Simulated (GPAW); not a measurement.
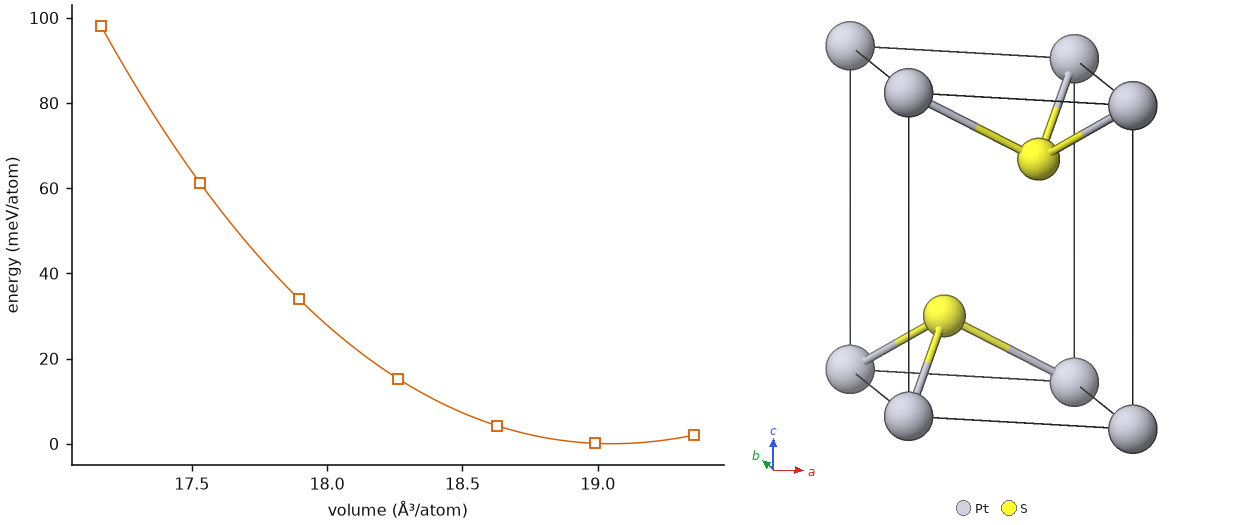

The figure shows the energy against volume for PtS₂, space group P-3m1 (No. 164). The conventional cell is drawn beside the plot.

Starting cell:
```
CELL_PARAMETERS angstrom
3.54320 0.00000 0.00000
-1.77160 3.06850 0.00000
0.00000 0.00000 5.03880
ATOMIC_POSITIONS crystal
Pt 0.00000 0.00000 0.00000
S 0.66667 0.33333 0.77300
S 0.33333 0.66667 0.22700
```

Method: PAW DFT in plane waves, on a grid or in atomic orbitals, no spin polarisation; energies at scaled volumes of the given cell, shape and fractions fixed, counted from the fit's minimum, third-order Birch-Murnaghan fit (GPAW 26.7.0). Level: PBEsol.

| setting | value |
| --- | --- |
| k mesh | 9×9×5 |
| occupations | Fermi–Dirac |
| smearing width | 0.05 eV |
| potentials | PAW data sets made by gpaw setup for the functional |
| wave cutoff | 600 eV |
| program settings | basis pw |

From this curve and the settings, what does the calculation give for the pressure at the same points?

The pressure falls from 18.31 GPa at volume 17.17 Å³/atom to −2.18 GPa at 19.36 Å³/atom, and changes sign near 19.04 Å³/atom.

```csv
volume (Å³/atom),pressure (GPa)
17.17,18.31
17.53,13.88
17.90,9.92
18.26,6.37
18.63,3.20
18.99,0.36
19.36,-2.18
```

Keep in mind: spin-orbit coupling left out, heavy elements; the atomic fractions, and in a volume scan the shape, are frozen while scaling, which makes layered, chain and framework solids too stiff.

The PBEsol equation of state behind this (3 atoms in its input) took 54 s (wall time) on 4 MPI ranks of Intel Xeon 6975P-C (Granite Rapids). The host was shared with other jobs, which can slow a run.
